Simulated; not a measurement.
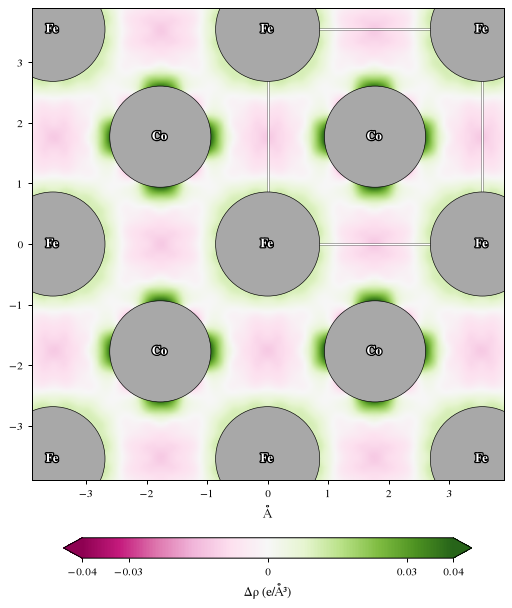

FeCo$_{3}$. Difference of the valence pseudo-densities of two functionals at the same geometry, on the (001) plane of the calculation cell: PBE less r2SCAN.

Both computed with an electronic-structure code (plane waves, PAW), on the same k-point mesh. Grey discs cover the atomic cores.

Question: Where does the change of functional move the electrons?

Answer: Against r2SCAN, PBE gives more density around Fe (+0.007 e/Å³ on average at 1.0 Å from the nucleus) and less density in the space between the atoms (−0.009 e/Å³ on average).

Timing: of two timed runs behind this (inputs of 4 atoms), the shorter took 63 s of wall time and the longer 98 s, on one thread of Intel Xeon Platinum 8488C (Sapphire Rapids). The hosts were shared, and the program was a development build.
